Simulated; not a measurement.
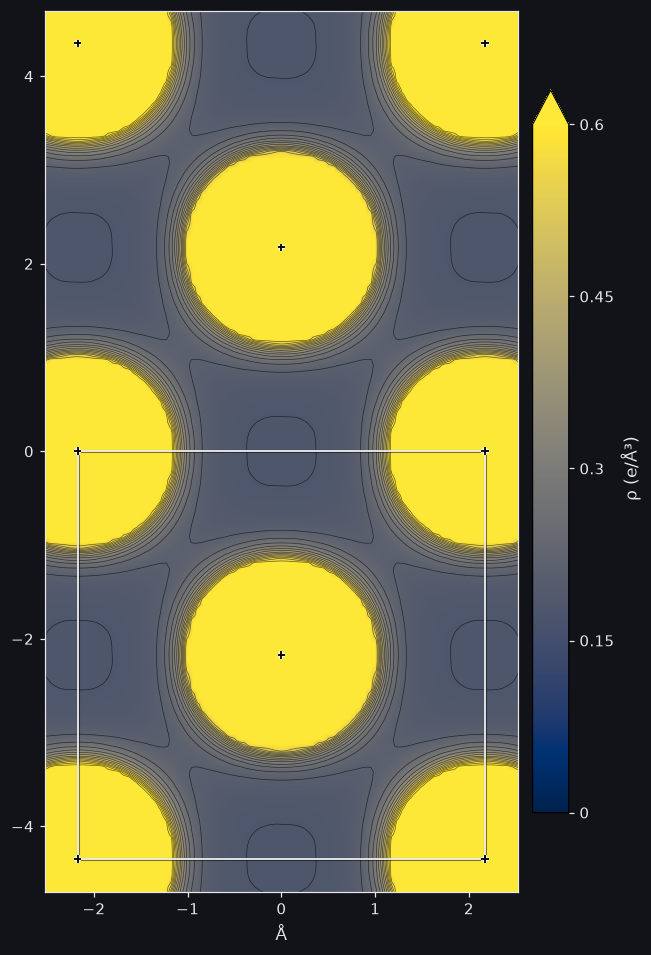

The valence electron density on a plane through atoms (crosses mark nuclei in the plane).

Computed with an electronic-structure code, Kohn-Sham DFT of a periodic cell, HSE06, built-in PAW.

Candidates:
A. Hf, a = 4.35 Å, b = 4.35 Å, c = 4.35 Å, α = 90.00°, β = 90.00°, γ = 90.00°. Space group Fm-3m; computed pressure about 13 GPa in this cell.
B. W, a = 3.98 Å, b = 3.98 Å, c = 3.98 Å, α = 90.00°, β = 90.00°, γ = 90.00°. Space group Fm-3m; computed pressure about 11 GPa in this cell.
C. Sb, a = 3.13 Å, b = 3.13 Å, c = 5.39 Å, α = 90.00°, β = 90.00°, γ = 90.00°. Space group I4/mmm; a cell that goes back to a database of computed crystals (as listed there, or changed since), not necessarily the ambient phase.

**Which system is this?**

Candidate A: Hf on the (100) plane of the conventional cell, which holds Hf. Hf–Hf (3.08 Å): the density is about 0.21 e/Å³ at the midpoint.

Cost: 3 timed runs behind this (HSE06 single point) took 9.4 to 20 s of wall time each, on one NVIDIA H100 GPU, with 2 threads of AMD EPYC 7R13 (Zen 3). The hosts were shared, and the program was a development build.
